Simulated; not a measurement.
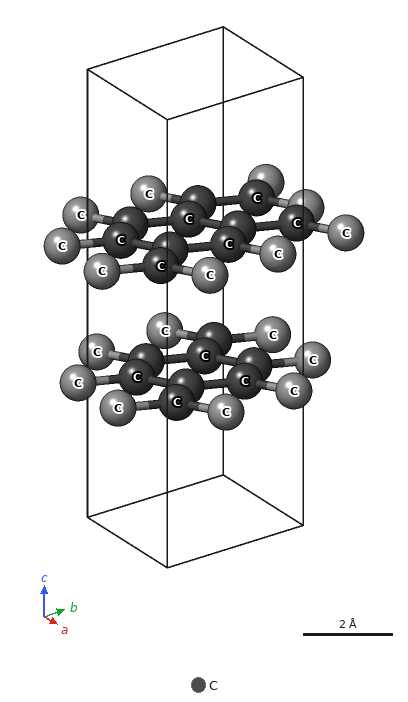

**Figure 1.** The input geometry (ball-and-stick view of the 2 × 2 repeat of the cell, with the vacuum cut short, seen slightly off an axis; neighbours outside the cell are drawn fainter). An atom can appear more than once, as a periodic image.

# Run report: C, geometry relaxation (part 1 of 2)

The run: geometry relaxation of C (slab, 4 atoms in the cell). Method and program: DFT PBE+D3(BJ), scalar-relativistic, plane waves, PAW, PAW set soft_1, no spin polarisation.

The structure derives from an entry of the Crystallography Open Database. The input holds or restrains some coordinates.

**Output**
```
Engine: dft, aarch64-unknown-linux-gnu
Pseudopotentials: kind: paw
Pseudopotential: C, paw, valence charge 4, recommended cutoff 420 eV (normal), [file]
Functional definition: PBE
  parameter kappa = 0.804
  parameter beta = 0.06672455060314922
  exchange = pbe_x(kappa = kappa, mu = beta*pi^2/3)
  correlation = pbe_c(beta = beta)
Crystal: 4 atoms, lattice volume = 92.137 Å³
Basis set: ecut = 420 eV, 1745 PW (Γ), exchange–correlation on 36×36×240 points (8 copies of the dense FFT grid, shifted against one another)
Bands: 12, of which v1, the nominal top of the filled ones, is band 8 counted from 1 (7 counted from 0)
Symmetry: 1 space group operations
k-points: 113 of 225 (time reversal used)
Non-local potential: C, projectors of the file, l = 0: 2, l = 1: 2, l = 2: 1
PAW form: soft (Blöchl's): semilocal exchange-correlation on the pseudo side does not see the compensation charge
PAW one-centre angular grid: C, 110 points (default); XC on 64 Gauss nodes
Initial density: superposition of atomic densities (neutral atoms: chi_scale 0, normalization atom)
Initial wavefunctions: pseudopotential atomic-orbital guess
Functional: x = pbe(κ = 0.804, μ = 0.2195149727645171), c = pbe(β = 0.06672455060314922)
SCF iter   1: F=—  HF=-1006.458819 eV  |F-HF|=—  |Δ(HF+E_count)|=         —  Δρ=7.90e-2  dr2=5.16e0  ethr=3.10e-3  p=-0.000 e·Å  D=-1.81e-7 V/Å  ΔV_dip=0.00 eV  dr2_dipole=2.45e-9  V_vac-E_F(+/−)=8.27/8.27 eV  ⟨swp⟩=6.4  Hψ=9383  notcnv=0
efield: sawtooth ramp at fractional position 0.8359 (placed from the atoms, in the widest stretch of the axis that holds none; the zero of the levels goes with the place), width 0.0400; the density the first Hamiltonian is built on has a dipole p = -0.000 e·Å; the dipole correction subtracts the counter field D = -1.81e-7 V/Å, which shifts the + side's vacuum level by +0.00 eV against the − side's; the planar-averaged density in the ramp window peaks in size at 2.0e-7 e/Å³
preconditioner: auto → LDOS  [insulator: Δε(μ)=0.141 eV  Ē_g=16.293 eV  σ=0.100 eV  W_gap=0.68  n_scr=10 (ndim 8)  ℏωp=15.5 eV  f_vac=0.570  D(μ)=0.12/eV (n_scr^D=2)  ε∞_Penn≈1.9  β→1.0]
SCF iter   2: F=—  HF=-1004.648427 eV  |F-HF|=—  |Δ(HF+E_count)|=    1.81e0  Δρ=2.97e-2  dr2=9.41e-1  ethr=3.10e-3  p=-0.001 e·Å  D=-2.42e-3 V/Å  ΔV_dip=0.04 eV  dr2_dipole=5.15e-5  V_vac-E_F(+/−)=2.49/2.45 eV  ⟨swp⟩=4.1  Hψ=4858  notcnv=0
SCF iter   3: F=—  HF=-1004.226562 eV  |F-HF|=—  |Δ(HF+E_count)|=   4.22e-1  Δρ=3.51e-3  dr2=2.40e-2  ethr=3.10e-3  p=0.001 e·Å  D=2.56e-3 V/Å  ΔV_dip=-0.04 eV  dr2_dipole=6.45e-5  V_vac-E_F(+/−)=4.55/4.59 eV  ⟨swp⟩=3.2  Hψ=3799  notcnv=0
SCF iter   4: F=—  HF=-1004.222448 eV  |F-HF|=—  |Δ(HF+E_count)|=   4.11e-3  Δρ=2.31e-3  dr2=1.23e-2  ethr=1.50e-4  p=-0.001 e·Å  D=-1.84e-3 V/Å  ΔV_dip=0.03 eV  dr2_dipole=3.63e-5  V_vac-E_F(+/−)=4.20/4.17 eV  ⟨swp⟩=3.2  Hψ=3322  notcnv=0
SCF iter   5: F=—  HF=-1004.219390 eV  |F-HF|=—  |Δ(HF+E_count)|=   3.06e-3  Δρ=9.62e-4  dr2=1.72e-3  ethr=7.71e-5  p=-0.000 e·Å  D=-6.88e-4 V/Å  ΔV_dip=0.01 eV  dr2_dipole=4.94e-6  V_vac-E_F(+/−)=4.24/4.23 eV  ⟨swp⟩=2.0  Hψ=1839  notcnv=0
SCF iter   6: F=—  HF=-1004.218980 eV  |F-HF|=—  |Δ(HF+E_count)|=   4.10e-4  Δρ=1.12e-4  dr2=5.12e-5  ethr=1.08e-5  p=-0.000 e·Å  D=-1.21e-4 V/Å  ΔV_dip=0.00 eV  dr2_dipole=1.58e-7  V_vac-E_F(+/−)=4.26/4.26 eV  ⟨swp⟩=2.3  Hψ=2030  notcnv=0
SCF iter   7: F=—  HF=-1004.218967 eV  |F-HF|=—  |Δ(HF+E_count)|=   1.30e-5  Δρ=2.60e-5  dr2=4.23e-7  ethr=3.20e-7  p=-0.000 e·Å  D=-3.24e-6 V/Å  ΔV_dip=0.00 eV  dr2_dipole=4.35e-11  V_vac-E_F(+/−)=4.27/4.27 eV  ⟨swp⟩=2.2  Hψ=2088  notcnv=0
iter 8 did not close the SCF: its close was put off until two iterations running show no level that it waits for move by more than its bar (scf_convergence_deferred on its scf_iter line)
SCF iter   8: F=-1004.218967 eV  HF=-1004.218967 eV  |F-HF|=2.27e-8  |Δ(HF+E_count)|=   1.85e-7  Δρ=5.77e-6  dr2=5.83e-8  ethr=1.41e-9  p=-0.000 e·Å  D=-8.49e-6 V/Å  ΔV_dip=0.00 eV  dr2_dipole=5.26e-10  V_vac-E_F(+/−)=4.27/4.27 eV  ⟨swp⟩=14.7  Hψ=13460  notcnv=0
iter 9 did not close the SCF: its close was put off until two iterations running show no level that it waits for move by more than its bar (scf_convergence_deferred on its scf_iter line)
SCF iter   9: F=-1004.218967 eV  HF=-1004.218967 eV  |F-HF|=4.97e-9  |Δ(HF+E_count)|=   9.97e-9  Δρ=2.26e-6  dr2=5.73e-9  ethr=3.64e-10  p=0.000 e·Å  D=9.67e-6 V/Å  ΔV_dip=-0.00 eV  dr2_dipole=6.63e-10  V_vac-E_F(+/−)=4.27/4.27 eV  ⟨swp⟩=8.0  Hψ=9986  notcnv=0
SCF iter  10: F=-1004.218967 eV  HF=-1004.218967 eV  |F-HF|=1.07e-10  |Δ(HF+E_count)|=   1.60e-9  Δρ=5.27e-7  dr2=2.46e-10  ethr=3.58e-11  p=-0.000 e·Å  D=-1.18e-6 V/Å  ΔV_dip=0.00 eV  dr2_dipole=2.06e-11  V_vac-E_F(+/−)=4.27/4.27 eV  ⟨swp⟩=6.2  Hψ=8311  notcnv=0
SCF 1 converged in 10 iterations: F = -1004.218967 eV  dr2 = 2.46e-10
  greatest PAW one-centre occupation: 0.673 electrons in one spin orbital (limit 2), on the C atom at site 3 (counted from 0), in its partial waves of l = 0
relax step   1: F+E_penalty+E_count = -1004.21896721 eV  Δ(F+E_penalty+E_count) = +0.000e0 eV  max|allowed force component| = 1.059e-2 eV/Å  Δτ_max = 0.0000 Å  (10 SCF iters, dr2 threshold 2.25e-7 eV, accepted)
Initial density: handed on by an earlier stage of this run
Initial wavefunctions: those handed on with the density
iter 1 solved again at ethr=3.94e-4 eV; its pass at ethr=3.10e-3 eV (dr2=6.30e-2 eV) is discarded
SCF iter   1: F=—  HF=-1004.238421 eV  |F-HF|=—  |Δ(HF+E_count)|=         —  Δρ=8.73e-3  dr2=6.31e-2  ethr=3.94e-4  p=-0.000 e·Å  D=-9.57e-7 V/Å  ΔV_dip=0.00 eV  dr2_dipole=1.81e-3  V_vac-E_F(+/−)=4.28/4.28 eV  ⟨swp⟩=1.2  Hψ=7667  notcnv=0
efield: sawtooth ramp at fractional position 0.8359 (handed on by an earlier solve), width 0.0400; the density the first Hamiltonian is built on has a dipole p = -0.000 e·Å; the dipole correction subtracts the counter field D = -9.57e-7 V/Å, which shifts the + side's vacuum level by +0.00 eV against the − side's; the planar-averaged density in the ramp window peaks in size at 3.8e-7 e/Å³
preconditioner: auto → LDOS  [insulator: Δε(μ)=0.208 eV  Ē_g=14.965 eV  σ=0.100 eV  W_gap=0.86  n_scr=10 (ndim 8)  ℏωp=15.5 eV  f_vac=0.600  D(μ)=0.07/eV (n_scr^D=2)  ε∞_Penn≈2.1  β→1.0]
SCF iter   2: F=—  HF=-1004.259666 eV  |F-HF|=—  |Δ(HF+E_count)|=   2.12e-2  Δρ=6.06e-3  dr2=1.34e-1  ethr=3.94e-4  p=0.023 e·Å  D=4.58e-2 V/Å  ΔV_dip=-0.80 eV  dr2_dipole=1.73e-2  V_vac-E_F(+/−)=3.53/4.33 eV  ⟨swp⟩=3.2  Hψ=4117  notcnv=0  recentre
preconditioner: auto → none  [insulator: Δε(μ)=0.311 eV  Ē_g=14.789 eV  σ=0.100 eV  W_gap=0.97  n_scr=10 (ndim 8)  ℏωp=15.5 eV  f_vac=0.597  D(μ)=0.02/eV (n_scr^D=0)  ε∞_Penn≈2.1  β→0.5]
SCF iter   3: F=—  HF=-1004.220868 eV  |F-HF|=—  |Δ(HF+E_count)|=   3.88e-2  Δρ=2.40e-3  dr2=8.28e-3  ethr=3.94e-4  p=-0.005 e·Å  D=-9.24e-3 V/Å  ΔV_dip=0.16 eV  dr2_dipole=2.09e-3  V_vac-E_F(+/−)=4.35/4.18 eV  ⟨swp⟩=3.0  Hψ=3225  notcnv=0  defer=1
SCF iter   4: F=—  HF=-1004.219745 eV  |F-HF|=—  |Δ(HF+E_count)|=   1.12e-3  Δρ=1.09e-3  dr2=3.29e-3  ethr=5.18e-5  p=0.006 e·Å  D=1.20e-2 V/Å  ΔV_dip=-0.21 eV  dr2_dipole=1.31e-3  V_vac-E_F(+/−)=4.17/4.38 eV  ⟨swp⟩=2.2  Hψ=2552  notcnv=0
SCF iter   5: F=—  HF=-1004.219139 eV  |F-HF|=—  |Δ(HF+E_count)|=   6.05e-4  Δρ=4.49e-4  dr2=1.55e-4  ethr=2.06e-5  p=0.001 e·Å  D=2.07e-3 V/Å  ΔV_dip=-0.04 eV  dr2_dipole=4.40e-5  V_vac-E_F(+/−)=4.26/4.29 eV  ⟨swp⟩=1.3  Hψ=1482  notcnv=0
SCF iter   6: F=—  HF=-1004.219138 eV  |F-HF|=—  |Δ(HF+E_count)|=   1.13e-6  Δρ=1.36e-4  dr2=6.56e-6  ethr=9.70e-7  p=0.000 e·Å  D=1.21e-4 V/Å  ΔV_dip=-0.00 eV  dr2_dipole=5.45e-7  V_vac-E_F(+/−)=4.28/4.28 eV  ⟨swp⟩=2.1  Hψ=2076  notcnv=0
SCF iter   7: F=—  HF=-1004.219177 eV  |F-HF|=—  |Δ(HF+E_count)|=   3.91e-5  Δρ=2.70e-5  dr2=5.79e-7  ethr=4.10e-8  p=0.000 e·Å  D=2.99e-5 V/Å  ΔV_dip=-0.00 eV  dr2_dipole=5.62e-8  V_vac-E_F(+/−)=4.28/4.28 eV  ⟨swp⟩=2.4  Hψ=2283  notcnv=0
SCF iter   8: F=—  HF=-1004.219177 eV  |F-HF|=—  |Δ(HF+E_count)|=   9.01e-8  Δρ=8.48e-6  dr2=5.51e-8  ethr=3.62e-9  p=-0.000 e·Å  D=-5.23e-6 V/Å  ΔV_dip=0.00 eV  dr2_dipole=1.73e-9  V_vac-E_F(+/−)=4.28/4.28 eV  ⟨swp⟩=2.4  Hψ=2140  notcnv=0
iter 9 did not close the SCF: its close was put off until two iterations running show no level that it waits for move by more than its bar (scf_convergence_deferred on its scf_iter line)
SCF iter   9: F=-1004.219177 eV  HF=-1004.219177 eV  |F-HF|=2.31e-10  |Δ(HF+E_count)|=   5.95e-9  Δρ=1.53e-6  dr2=1.40e-9  ethr=5.62e-11  p=-0.000 e·Å  D=-4.28e-6 V/Å  ΔV_dip=0.00 eV  dr2_dipole=5.86e-11  V_vac-E_F(+/−)=4.28/4.28 eV  ⟨swp⟩=12.1  Hψ=10392  notcnv=0
iter 10 did not close the SCF: its close was put off until two iterations running show no level that it waits for move by more than its bar (scf_convergence_deferred on its scf_iter line)
SCF iter  10: F=-1004.219177 eV  HF=-1004.219177 eV  |F-HF|=3.73e-10  |Δ(HF+E_count)|=  6.32e-10  Δρ=5.34e-7  dr2=5.48e-10  ethr=8.74e-12  p=0.000 e·Å  D=4.74e-7 V/Å  ΔV_dip=-0.00 eV  dr2_dipole=2.66e-13  V_vac-E_F(+/−)=4.28/4.28 eV  ⟨swp⟩=5.9  Hψ=7747  notcnv=0
SCF iter  11: F=-1004.219177 eV  HF=-1004.219177 eV  |F-HF|=1.84e-11  |Δ(HF+E_count)|=  6.76e-11  Δρ=1.13e-7  dr2=2.08e-11  ethr=3.42e-12  p=0.000 e·Å  D=2.02e-6 V/Å  ΔV_dip=-0.00 eV  dr2_dipole=3.93e-12  V_vac-E_F(+/−)=4.28/4.28 eV  ⟨swp⟩=5.1  Hψ=7254  notcnv=0
SCF 2 converged in 11 iterations: F = -1004.219177 eV  dr2 = 2.08e-11
  greatest PAW one-centre occupation: 0.673 electrons in one spin orbital (limit 2), on the C atom at site 0 (counted from 0), in its partial waves of l = 0
relax step   2: F+E_penalty+E_count = -1004.21917743 eV  Δ(F+E_penalty+E_count) = -2.102e-4 eV  max|allowed force component| = 1.086e-2 eV/Å  Δτ_max = 0.0585 Å  (11 SCF iters, accepted)
SCF iter   1: F=—  HF=-1004.221005 eV  |F-HF|=—  |Δ(HF+E_count)|=         —  Δρ=2.65e-3  dr2=5.89e-3  ethr=3.62e-4  p=0.000 e·Å  D=2.08e-6 V/Å  ΔV_dip=-0.00 eV  dr2_dipole=1.78e-4  V_vac-E_F(+/−)=4.27/4.27 eV  ⟨swp⟩=2.3  Hψ=4486  notcnv=0
efield: sawtooth ramp at fractional position 0.8359 (handed on by an earlier solve), width 0.0400; the density the first Hamiltonian is built on has a dipole p = 0.000 e·Å; the dipole correction subtracts the counter field D = 2.08e-6 V/Å, which shifts the + side's vacuum level by -0.00 eV against the − side's; the planar-averaged density in the ramp window peaks in size at 1.6e-7 e/Å³
preconditioner: auto → LDOS  [insulator: Δε(μ)=0.200 eV  Ē_g=14.937 eV  σ=0.100 eV  W_gap=0.84  n_scr=10 (ndim 8)  ℏωp=15.5 eV  f_vac=0.594  D(μ)=0.07/eV (n_scr^D=2)  ε∞_Penn≈2.1  β→1.0]
SCF iter   2: F=—  HF=-1004.223033 eV  |F-HF|=—  |Δ(HF+E_count)|=   2.03e-3  Δρ=1.89e-3  dr2=1.34e-2  ethr=3.68e-5  p=-0.007 e·Å  D=-1.40e-2 V/Å  ΔV_dip=0.24 eV  dr2_dipole=1.87e-3  V_vac-E_F(+/−)=4.50/4.26 eV  ⟨swp⟩=2.2  Hψ=3500  notcnv=0  recentre
preconditioner: auto → none  [insulator: Δε(μ)=0.217 eV  Ē_g=14.967 eV  σ=0.100 eV  W_gap=0.87  n_scr=10 (ndim 8)  ℏωp=15.5 eV  f_vac=0.595  D(μ)=0.06/eV (n_scr^D=0)  ε∞_Penn≈2.1  β→0.5]
SCF iter   3: F=—  HF=-1004.219422 eV  |F-HF|=—  |Δ(HF+E_count)|=   3.61e-3  Δρ=7.73e-4  dr2=1.13e-3  ethr=3.68e-5  p=0.002 e·Å  D=3.46e-3 V/Å  ΔV_dip=-0.06 eV  dr2_dipole=3.19e-4  V_vac-E_F(+/−)=4.25/4.31 eV  ⟨swp⟩=2.3  Hψ=2412  notcnv=0
SCF iter   4: F=—  HF=-1004.219249 eV  |F-HF|=—  |Δ(HF+E_count)|=   1.73e-4  Δρ=3.82e-4  dr2=2.85e-4  ethr=7.08e-6  p=-0.002 e·Å  D=-3.61e-3 V/Å  ΔV_dip=0.06 eV  dr2_dipole=1.13e-4  V_vac-E_F(+/−)=4.31/4.25 eV  ⟨swp⟩=2.2  Hψ=1837  notcnv=0
SCF iter   5: F=—  HF=-1004.219202 eV  |F-HF|=—  |Δ(HF+E_count)|=   4.74e-5  Δρ=1.47e-4  dr2=1.35e-5  ethr=1.78e-6  p=-0.000 e·Å  D=-6.31e-4 V/Å  ΔV_dip=0.01 eV  dr2_dipole=3.49e-6  V_vac-E_F(+/−)=4.28/4.27 eV  ⟨swp⟩=1.2  Hψ=1430  notcnv=0
SCF iter   6: F=—  HF=-1004.219221 eV  |F-HF|=—  |Δ(HF+E_count)|=   1.91e-5  Δρ=4.43e-5  dr2=8.17e-7  ethr=8.42e-8  p=-0.000 e·Å  D=-3.65e-5 V/Å  ΔV_dip=0.00 eV  dr2_dipole=7.93e-8  V_vac-E_F(+/−)=4.27/4.27 eV  ⟨swp⟩=2.2  Hψ=1827  notcnv=0
SCF iter   7: F=—  HF=-1004.219221 eV  |F-HF|=—  |Δ(HF+E_count)|=   2.29e-7  Δρ=1.31e-5  dr2=1.25e-7  ethr=5.11e-9  p=0.000 e·Å  D=9.68e-6 V/Å  ΔV_dip=-0.00 eV  dr2_dipole=7.11e-11  V_vac-E_F(+/−)=4.27/4.27 eV  ⟨swp⟩=2.4  Hψ=2229  notcnv=0
iter 8 did not close the SCF: its close was put off until two iterations running show no level that it waits for move by more than its bar (scf_convergence_deferred on its scf_iter line)
SCF iter   8: F=-1004.219221 eV  HF=-1004.219221 eV  |F-HF|=6.36e-10  |Δ(HF+E_count)|=   3.06e-9  Δρ=2.71e-6  dr2=5.85e-9  ethr=5.62e-11  p=0.000 e·Å  D=9.71e-6 V/Å  ΔV_dip=-0.00 eV  dr2_dipole=6.90e-10  V_vac-E_F(+/−)=4.27/4.27 eV  ⟨swp⟩=9.5  Hψ=11497  notcnv=0
iter 9 did not close the SCF: its close was put off until two iterations running show no level that it waits for move by more than its bar (scf_convergence_deferred on its scf_iter line)
SCF iter   9: F=-1004.219221 eV  HF=-1004.219221 eV  |F-HF|=2.67e-10  |Δ(HF+E_count)|=   2.35e-9  Δρ=7.01e-7  dr2=4.62e-10  ethr=3.66e-11  p=-0.000 e·Å  D=-2.41e-6 V/Å  ΔV_dip=0.00 eV  dr2_dipole=5.81e-11  V_vac-E_F(+/−)=4.27/4.27 eV  ⟨swp⟩=6.4  Hψ=8455  notcnv=0
SCF iter  10: F=-1004.219221 eV  HF=-1004.219221 eV  |F-HF|=1.14e-12  |Δ(HF+E_count)|=  2.54e-11  Δρ=1.04e-7  dr2=1.01e-11  ethr=2.88e-12  p=-0.000 e·Å  D=-8.89e-8 V/Å  ΔV_dip=0.00 eV  dr2_dipole=2.73e-13  V_vac-E_F(+/−)=4.27/4.27 eV  ⟨swp⟩=5.2  Hψ=7471  notcnv=0
SCF 3 converged in 10 iterations: F = -1004.219221 eV  dr2 = 1.01e-11
relax step   3: F+E_penalty+E_count = -1004.21922120 eV  Δ(F+E_penalty+E_count) = -4.377e-5 eV  max|allowed force component| = 1.339e-3 eV/Å  Δτ_max = 0.0177 Å  (10 SCF iters, accepted)
```

A run of the PBE+D3(BJ) relaxation behind this (4 atoms in its input) took 58 s of wall time on one thread of Arm Neoverse V2, with a peak memory of 0.44 GiB. Command: `dft run input.yaml --threads 1 --pin off --max-ram 3072MiB --backend cpu --events-out ev --progress --plain --runs-dir out`. The host was shared with other jobs. The program was a development build.
